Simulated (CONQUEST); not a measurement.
## Energy of ScS along an even scaling of the cell

System: ScS (Fm-3m, 4 atoms in the cell).
Method: Kohn-Sham DFT of a periodic cell, PBEsol, PseudoDojo NC PBEsol, no spin polarisation (CONQUEST 1.3).

The 7 runs differ only in the geometry, by an even scaling of the cell at fixed fractional positions. The structure derives from an entry of the Crystallography Open Database.

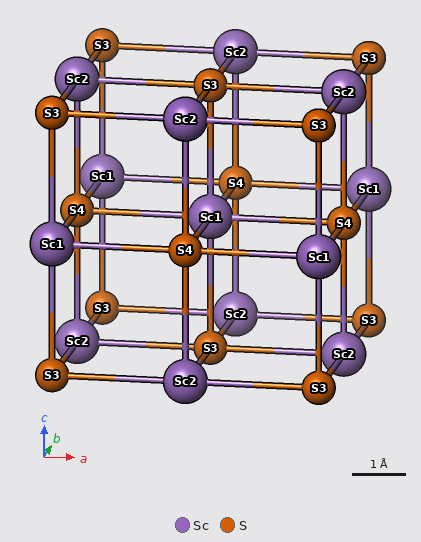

Figure 1. The structure of run 4 (ball-and-stick view of the cell 2 times as large as that of the calculation, set on its symmetry axes, seen slightly off an axis; atoms are numbered from 1 in the order of the input).

## Input of run 4
```
IO.Title ScS
IO.Coordinates coords.dat
IO.FractionalAtomicCoords T
IO.Iprint 2
IO.Iprint_init 1
General.NumberOfSpecies 2
General.PseudopotentialType hamann
AtomMove.TypeOfRun static
AtomMove.FullStress T
Grid.PointsAlongX 40
Grid.PointsAlongY 40
Grid.PointsAlongZ 60
DM.SolutionMethod diagon
Diag.MPMesh T
Diag.GammaCentred T
Diag.MPMeshX 7
Diag.MPMeshY 7
Diag.MPMeshZ 5
Diag.kT 0.00183747
minE.SCTolerance 1e-6
SC.MaxIters 100
IO.AtomChargeOutput T
%block ChemicalSpeciesLabel
1 44.960 Sc
2 32.070 S
%endblock
```

Command:
```bash
OMP_NUM_THREADS=1 Conquest
```

Lattice vectors (Å) and fractional positions of run 4:
```
   3.652914    0.000000    0.000000
   0.000000    3.652914    0.000000
   0.000000    0.000000    5.166000
Sc  0.000000  0.000000  0.500000
Sc  0.500000  0.500000  0.000000
S   0.000000  0.000000  0.000000
S   0.500000  0.500000  0.500000
```

Run 3 has the same physical settings and fractional positions; its lattice vectors (Å) are:
```
   3.628397    0.000000    0.000000
   0.000000    3.628397    0.000000
   0.000000    0.000000    5.131328
```

## Results, with one run withheld

```csv
run,volume per atom (Å³),"free energy per atom, from the lowest run given (meV)",pressure (GPa)
1,16.199,16.37,6.44
2,16.544,5.26,3.71
3,16.889,?,?
4,17.233,0.00,−1.06
5,17.578,4.89,−3.41
6,17.923,13.93,−5.00
7,18.267,26.19,−6.45
```

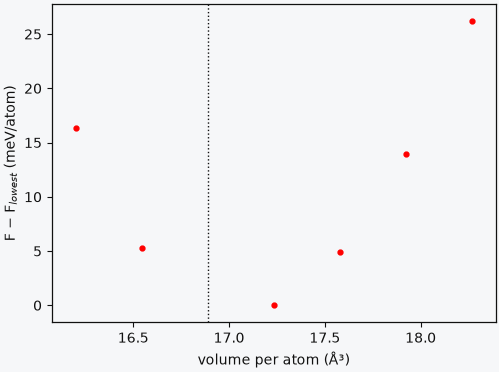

Figure 2. Free energy per atom of the runs given; the dotted line marks run 3.

Fit the runs given and predict run 3.

A cubic polynomial in V^(−2/3) (the Birch–Murnaghan form), fitted to the 6 runs given, misses them by at most 0.13 meV per atom. With x = V^(−2/3) − 0.14970 Å⁻², it reads F = 0.36799 − 1500 x + 5.9211e+05 x² + 2.8788e+06 x³ (meV per atom). At run 3 it gives −0.02 meV per atom, and the run itself gives 0.17. The slope of the fit gives a pressure −dF/dV of 1.12 GPa there, and the run prints 1.13 GPa. The fit has its minimum at 17.050 Å³ per atom, where V d²F/dV² gives 115 GPa: the bulk modulus at this level, since symmetry fixes the shape and the positions.

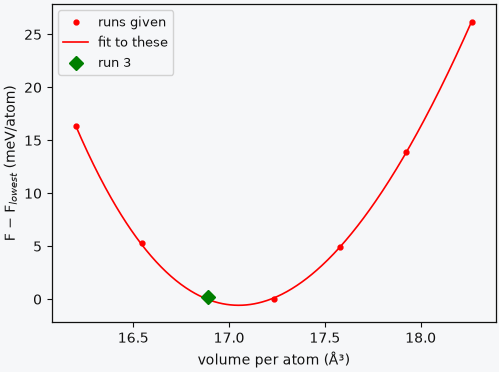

Figure 3. The fit and the withheld run.

## Some lines of the output (run 3)
```
[...]
          DFT Total Energy                 :      -118.935256245659033 Ha
          Free Energy (E-TS)               :      -118.954915732991040 Ha
          DFT Total Energy                 :      -118.949341198124770 Ha
          Free Energy (E-TS)               :      -118.953253884528138 Ha
          DFT Total Energy                 :      -118.952723238453629 Ha
          Free Energy (E-TS)               :      -118.953274749788449 Ha
          DFT Total Energy                 :      -118.952734348922917 Ha
          Free Energy (E-TS)               :      -118.953271443984178 Ha
          DFT Total Energy                 :      -118.952741211886192 Ha
          Free Energy (E-TS)               :      -118.953270995539341 Ha
          DFT Total Energy                 :      -118.952740952932814 Ha
      | Free Energy as E-TS      =      -118.953270995539341 Ha
      |* DFT total energy        =      -118.952740952932814 Ha
    force: Average pressure:      1.12635638 GPa
```

Notes: With a small basis of atomic orbitals these values can differ much from converged plane-wave results.

Run times: 7 timed runs behind this (PBEsol equation of state) took 1.8 to 2.2 min of wall time each (median 2 min), on one thread of Intel Xeon Platinum 8259CL (Skylake/Cascade Lake). The hosts were shared, so the times are rough.
